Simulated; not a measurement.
**Energy of GaP along a shift of atoms along one path**

System: GaP (P6₃mc, 4 atoms in the cell).
Method: DFT PBE, scalar-relativistic, plane waves, PAW, no spin polarisation.

The 6 runs differ only in the geometry, by a shift of atoms along one path in a fixed cell. The shift s is measured from run 4: Ga1 moves along the Cartesian direction (0.00, 0.00, 1.00), and Ga2 with it in fixed proportion. The structure derives from a Materials Project entry.

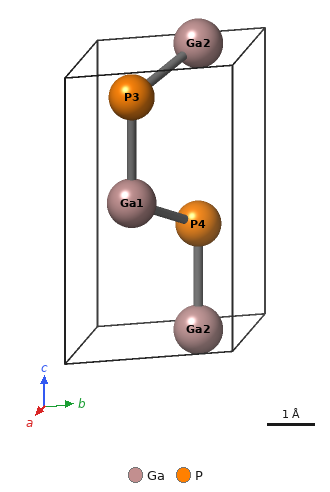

Figure 1. The structure of run 4 (ball-and-stick view of the cell of the calculation, seen slightly off an axis; atoms are numbered from 1 in the order of the input).

### Input of run 4
```yaml
crystal:
  lattice:
    - [3.8417188846, 0.0, 0.0]
    - [-1.9208594423, 3.3270261483, 0.0]
    - [0.0, 0.0, 6.33293273]
  atoms:
    - { symbol: Ga, position: [0.6666666667, 0.3333333333, 0.5040021081] }
    - { symbol: Ga, position: [0.3333333333, 0.6666666667, 0.0040021081] }
    - { symbol: P, position: [0.6666666667, 0.3333333333, 0.87394551] }
    - { symbol: P, position: [0.3333333333, 0.6666666667, 0.37394551] }
basis:
  ecutwfc: 420
kpoints:
  mp_grid: { grid: [9, 9, 4] }
hamiltonian:
  xc: pbe
scf:
  occupations: { method: gaussian, width: 0.05 }
output:
  forces: true
  stress: true
  eigenvalues: true
```

Command:
```bash
dft run input.yaml --threads 1 --pin off --max-ram 1228MiB --backend cpu --events-out ev --progress --plain --runs-dir out
```

Lattice vectors (Å) and fractional positions of run 4:
```
   3.841719    0.000000    0.000000
  -1.920859    3.327026    0.000000
   0.000000    0.000000    6.332933
Ga  0.666667  0.333333  0.504002
Ga  0.333333  0.666667  0.004002
P   0.666667  0.333333  0.873946
P   0.333333  0.666667  0.373946
```

Run 2 differs from it as follows:
```diff
-    - { symbol: Ga, position: [0.6666666667, 0.3333333333, 0.5040021081] }
-    - { symbol: Ga, position: [0.3333333333, 0.6666666667, 0.0040021081] }
+    - { symbol: Ga, position: [0.6666666667, 0.3333333333, 0.4882116356] }
+    - { symbol: Ga, position: [0.3333333333, 0.6666666667, -0.0117883644] }
```

### Results, with one run withheld

| run | shift s of Ga1 (Å) | free energy per atom, from the lowest run given (meV) | pressure (GPa) | gap on the mesh (eV) | force along the path (eV/Å) |
| --- | --- | --- | --- | --- | --- |
| 1 | −0.1250 | 20.66 | 2.94 | 1.02 | 1.664 |
| 2 | −0.1000 | ? | ? | ? | ? |
| 3 | −0.0750 | 4.37 | 2.65 | 1.27 | 0.916 |
| 4 | 0.0000 | 0.00 | 2.48 | 1.38 | −0.513 |
| 5 | 0.0500 | 13.56 | 2.61 | 1.41 | −1.688 |
| 6 | 0.0750 | 26.15 | 2.76 | 1.41 | −2.347 |

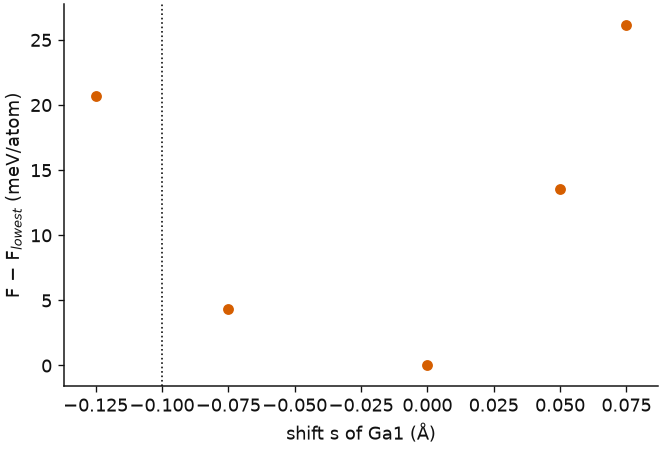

Figure 2. Free energy per atom of the runs given; the dotted line marks run 2.

Fit the runs given and predict run 2.

A cubic polynomial in the coordinate, fitted to the 5 runs given, misses them by at most 0.02 meV per atom. With x = s + 0.0150, it reads F = −1.3448 + 49.328 x + 2585 x² + 2892.3 x³ (meV per atom). At run 2 it gives 11.36 meV per atom, and the run itself gives 11.35. The slope of the fit gives a force −dF/ds of 1.310 eV/Å along the path (summed over the atoms that move), and the printed forces give 1.310 eV/Å. The fit has its minimum at s = −0.0247 Å. The gap on the mesh goes, without turning, from 1.02 eV in run 1 to 1.41 eV in run 6; run 2 has 1.14 eV. These are gaps of this functional on this mesh, which can miss the band edges; they aren't the measured gap.

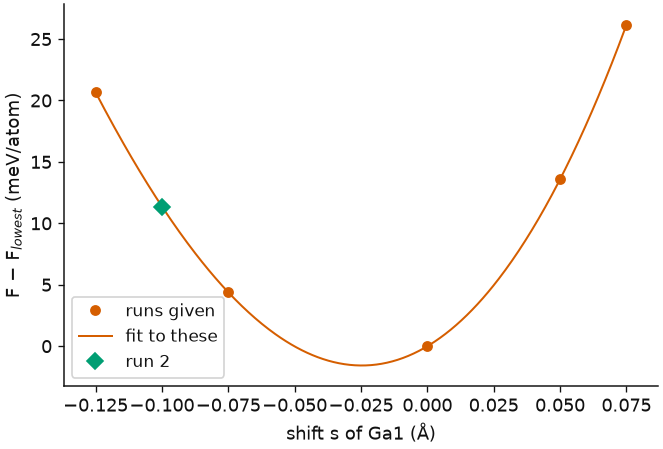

Figure 3. The fit and the withheld run.

### Output, shortened to warnings, some set-up lines, iterations and results (run 2)
```
Basis set: ecut = 420 eV, 1581 PW (Γ), exchange–correlation on 54×54×90 points (8 copies of the dense FFT grid, shifted against one another)
Symmetry: 12 space group operations
k-points: 36 of 324 (time reversal used)
Initial density: superposition of atomic densities (neutral atoms: chi_scale 0, normalization atom), corrected by the library's trained network
[...]
SCF iter   1: F=—  HF=-9079.014446 eV  |F-HF|=—  |Δ(HF+E_count)|=         —  Δρ=1.41e-3  dr2=2.32e-3  ethr=1.77e-3  ⟨swp⟩=6.2  Hψ=4000  notcnv=0
SCF iter   2: F=—  HF=-9079.011023 eV  |F-HF|=—  |Δ(HF+E_count)|=   3.42e-3  Δρ=9.48e-4  dr2=5.52e-4  ethr=6.46e-6  ⟨swp⟩=2.6  Hψ=1827  notcnv=0
SCF iter   3: F=—  HF=-9079.010870 eV  |F-HF|=—  |Δ(HF+E_count)|=   1.53e-4  Δρ=3.78e-4  dr2=1.59e-4  ethr=1.53e-6  ⟨swp⟩=2.0  Hψ=1152  notcnv=0
SCF iter   4: F=—  HF=-9079.010916 eV  |F-HF|=—  |Δ(HF+E_count)|=   4.63e-5  Δρ=1.65e-4  dr2=3.34e-5  ethr=4.41e-7  ⟨swp⟩=2.1  Hψ=970  notcnv=0
SCF iter   5: F=—  HF=-9079.010937 eV  |F-HF|=—  |Δ(HF+E_count)|=   2.07e-5  Δρ=6.44e-5  dr2=3.40e-6  ethr=9.29e-8  ⟨swp⟩=2.0  Hψ=1088  notcnv=0
SCF iter   6: F=-9079.010940 eV  HF=-9079.010940 eV  |F-HF|=2.28e-8  |Δ(HF+E_count)|=   2.64e-6  Δρ=9.03e-6  dr2=6.66e-8  ethr=2.78e-10  ⟨swp⟩=5.2  Hψ=4563  notcnv=0
SCF 1 converged in 6 iterations: F = -9079.010940 eV  dr2 = 6.66e-8
SCF converged after 6 iterations
Free energy (F): -9079.010940 eV
Harris-Foulkes:  -9079.010940 eV  (|F-HF|=2.28e-8)
Internal energy: -9079.010940 eV  (E = F + TS)
E sigma→0 (E₀):  -9079.010940 eV
Fermi energy:    7.820475 eV
--- Per-component energies (eV) ---
  E_band       = -116.774670
  E_kinetic    = 372.794248
  E_local      = -4407.852104  (includes V_loc(G=0)·N_el)
  E_nonlocal   = 917.739202
  E_hartree    = 2038.349090
  E_xc         = -261.624553
  E_vxc        = -238.146533  (∫ρ·V_xc dr)
  E_paw        = -5116.760903  (= ΣΔE_a)
  E_vpaw       = -838.001007  (= ΣTr[D̂ρ^β])
  E_aug_tail   = -0.000215  (compensation charges beyond the density's cutoff)
  E_ewald      = -2621.655706
  E_smearing   = -0.000000  (= −TS)
  E_closure    = 0.000000  (closes the sum)
  Σ components = -9079.010940   (vs F -9079.010940, Δ=0.00e0)
--- Forces (eV/Å), atoms counted from 1 ---
  atom   1  Ga     0.00000000     0.00000000     0.65475935
  atom   2  Ga    -0.00000000    -0.00000000     0.65475935
  atom   3  P      0.00000000     0.00000000    -0.65477706
  atom   4  P     -0.00000000    -0.00000000    -0.65477706
  max |Σ_I F_I| component: 3.54e-5 eV/Å
--- Stress (GPa, compression-positive) ---
        3.941416       0.000000       0.000000
        0.000000       3.941416       0.000000
        0.000000       0.000000       0.444477
  P = ⅓ Tr σ = 2.7758 GPa (27.758 kbar)
```

Run times: 6 timed runs behind this (PBE single point; inputs of 4 atoms) took 5.7 to 8.6 s of wall time each (median 6.3 s), on one thread (processor not recorded). The program was a development build.
